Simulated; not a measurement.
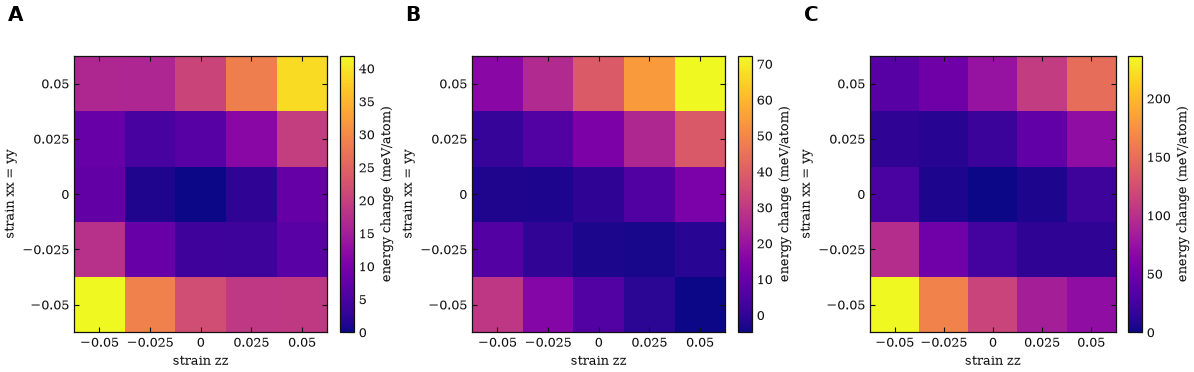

Each panel shows the map of the energy change over strain zz and strain xx = yy for one of these solids: Au, P6_3/mmc (No. 194), 17.6 Å³/atom; Ca, Im-3m (No. 229), 45.0 Å³/atom; LiCl, Fm-3m (No. 225), 16.9 Å³/atom.

Calculation: biaxial strain in the xy plane and strain along z of a crystal, fractional coordinates fixed, by plane-wave density functional theory with PAW datasets, free energies less that of the undisturbed cell, pressure positive in compression. Level: r2SCAN, no spin polarisation.

Q: Which panel belongs to which solid?

A: A is LiCl (energy change from 0.00 meV/atom to 41.91 meV/atom); B is Ca (energy change from −4.77 meV/atom to 72.23 meV/atom); C is Au (energy change from 0 meV/atom to 236 meV/atom).

For Ca, limits of the calculation: reference crystal is not relaxed.

For LiCl, limits of the calculation: reference crystal is not relaxed.

Timing: 74 of the runs behind this (r2SCAN single point) took 2.2 to 30 s of wall time each (median 14 s), on 1 to 2 threads of various Arm Neoverse and Intel Xeon processors. The hosts were shared, and the program was a development build.
